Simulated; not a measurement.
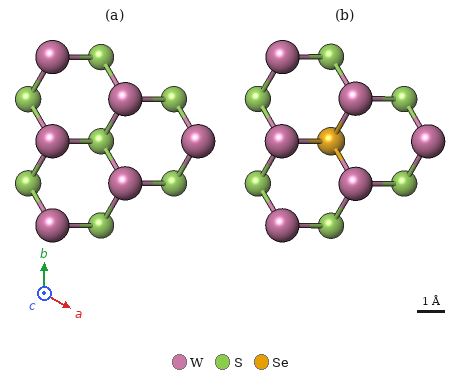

Left: perfect WS$_{2}$. Right: the same region with one point defect, after relaxing the atoms in a supercell of 42 sites. Style: ball-and-stick. Shown: the atoms within 4.6 Å of one point, in a slice 3.4 Å thick across the line of sight, along the c axis.

All numbers below come from an electronic-structure code, DFT PBE+D3(BJ), scalar-relativistic, plane waves, PAW. Settings: plane-wave cutoff 420 eV; k-point mesh 2 × 2 × 2; occupations gaussian; smearing width 0.01 eV; collinear spin. The cell is small and the k-mesh coarse, so the numbers are rough. A uniform background neutralises the charged cell. The axes drawn are those of the host's conventional cell.

Q: Which defect is it?

A: A sulfur atom is replaced by selenium.

The charge state of the cell is +1.

Q: How does the lattice respond?

A: In the host the S atom has 3 W at 2.41 Å; the Se atom ends with 3 W at 2.53 Å. Of the host's atoms, a sulfur atom moves furthest from its site, by 0.03 Å. The Se atom itself moves 0.15 Å from where it was put.

Wall-clock times with 42 atoms in the input, where recorded: PBE+D3(BJ) single point, 20 s on 4 threads of Arm Neoverse V1; PBE+D3(BJ) relaxation, 4.6 min on 4 threads of Arm Neoverse N1. Each time covers all that its run computed. The machines were shared with other jobs. The program was a development build.
